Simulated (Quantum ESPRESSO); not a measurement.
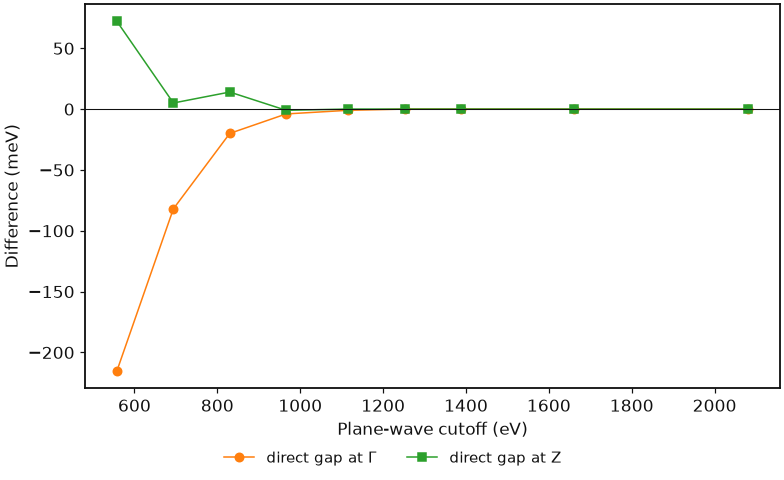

Gaps of rutile-type SnO₂, space group P4_2/mnm, 6 atoms in the cell (a = 4.738 Å, c = 3.187 Å (tetragonal axes)) as the plane-wave cutoff is raised, all else fixed. The plot shows differences from the last run. The cell is at 11 GPa in PBE. Method: PBE, PseudoDojo 0.4 SR PBE stringent, no spin polarisation, no spin-orbit coupling, 3×3×4 k mesh, Fermi-Dirac smearing of 0.1 eV (Quantum ESPRESSO).

### Which plane-wave cutoff is enough for 10 meV?

The direct gap at Γ starts −215 meV from the last run and stays within 10 meV of it from 966 eV on. The direct gap at Z starts +72 meV from the last run and stays within 10 meV of it from 966 eV on. The approach isn't monotonic.

```
plane-wave cutoff  direct gap at Γ (eV)  direct gap at Z (eV)
         557.8 eV                 1.067                 7.545
         693.9 eV                 1.200                 7.478
         829.9 eV                 1.262                 7.487
           966 eV                 1.278                 7.472
          1116 eV                 1.281                 7.473
          1252 eV                 1.282                 7.473
          1388 eV                 1.282                 7.473
          1660 eV                 1.282                 7.473
          2082 eV                 1.282                 7.473
```

The k mesh is coarse (spacing up to 0.49 Å⁻¹), so the values aren't converged. LDA, GGA and most meta-GGA functionals understate gaps.

Cost: 9 timed runs behind this (PBE single point; inputs of 6 atoms) needed 9.9 to 62 s of wall time each (median 23 s), on one thread of Intel Xeon Platinum 8488C (Sapphire Rapids). Launch command: `OMP_NUM_THREADS=1 pw.x -in pw.in > pw.out`. The hosts were shared with other jobs, which can slow a run. Quantum ESPRESSO was version 7.5.
